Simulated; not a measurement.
A Fermi-surface calculation for ScIn$_{3}$ in space group Pm-3m.

```cif
data_structure
_symmetry_space_group_name_H-M 'P 1'
_symmetry_Int_Tables_number 1
_cell_length_a 4.4600
_cell_length_b 4.4600
_cell_length_c 4.4600
_cell_angle_alpha 90.000
_cell_angle_beta 90.000
_cell_angle_gamma 90.000
_cell_volume 88.72
loop_
_atom_site_label
_atom_site_type_symbol
_atom_site_fract_x
_atom_site_fract_y
_atom_site_fract_z
_atom_site_occupancy
Sc1 Sc 0.00000 0.00000 0.00000 1
In1 In 0.00000 0.50000 0.50000 1
In2 In 0.50000 0.00000 0.50000 1
In3 In 0.50000 0.50000 0.00000 1
```

The calculation used DFT PBE, scalar-relativistic, plane waves, PAW; levels and slopes on a dense k mesh at the converged density. No spin polarisation. The levels come from a k mesh of 26×26×26 points. Cell and positions as given, without relaxation (residual pressure 3 GPa).

Two bands cross the Fermi level; this is a three-dimensional metal. The density of states at the Fermi level is 2.4 states/eV per primitive cell. The intraband plasma frequency is 5.7 eV in all directions.

Band 25: an open hole network that joins neighbouring zones in all directions (19 % of the zone); mean Fermi speed 6.1 × 10⁵ m/s; weight In (58 %) and Sc (42 %).
Band 26: one electron pocket centred at R (19 % of the zone); mean Fermi speed 13 × 10⁵ m/s.
A pocket cut by a face of the zone is counted once with the part on the opposite face.
Weights are shares of the states' density in the atoms' Voronoi cells.

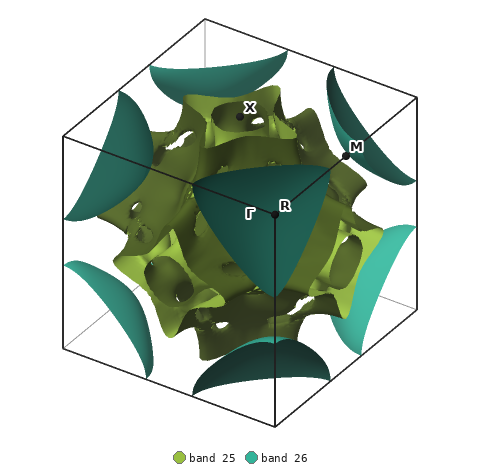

Each colour is one band. The brighter face of a sheet looks towards empty states.

Spin-orbit coupling is left out; with In it can split, shift or remove sheets. Necks and pockets thinner than about two mesh steps aren't resolved, so separate pockets may in truth be joined.

Timing: the run behind this (4 atoms in its input) needed 86 s (wall time) on one thread of Arm Neoverse V1, with a peak memory of 0.88 GiB. Launch command: `dft run input.yaml --threads 1 --pin off --max-ram 3072MiB --backend cpu --events-out ev --progress --plain --runs-dir out`. The host was shared, so the time is rough. The program was a development build.
